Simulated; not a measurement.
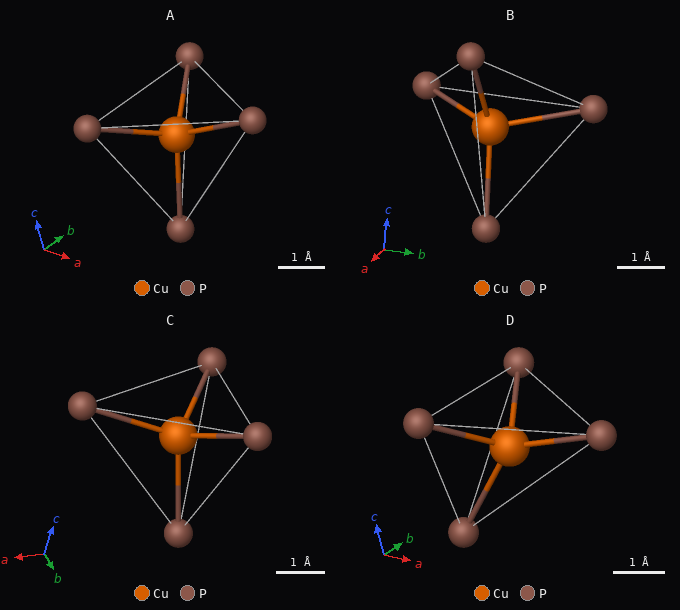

Coordination polyhedra in Cu₂P₇ (C2/m). Shape measures S are computed against regular polyhedra or, for capped shapes, the nearer of the equal-edge and equal-bond forms. Source: the geometry relaxed with the program, DFT PBE, scalar-relativistic, plane waves, PAW.

**Which coordination does each panel show?**

A. Cu3 site, CuP4: a slightly distorted tetrahedron (coordination number 4, S = 0.26; next best see-saw, S = 7.9); mean bond 2.34 Å.
B. Cu2 site, CuP4: a clearly distorted see-saw (coordination number 4, S = 2.50; next best tetrahedron, S = 3.7); mean bond 2.32 Å.
C. Cu1 site, CuP4: a slightly distorted tetrahedron (coordination number 4, S = 0.25; next best see-saw, S = 8.3); mean bond 2.30 Å.
D. Cu4 site, CuP4: a clearly distorted tetrahedron (coordination number 4, S = 1.94; next best see-saw, S = 3.5); mean bond 2.32 Å.

The PBE cell relaxation behind this (36 atoms in its input) took 14 min on 4 threads of Arm Neoverse V1, with a peak memory of 3.8 GiB. The host was shared, and the program was a development build.
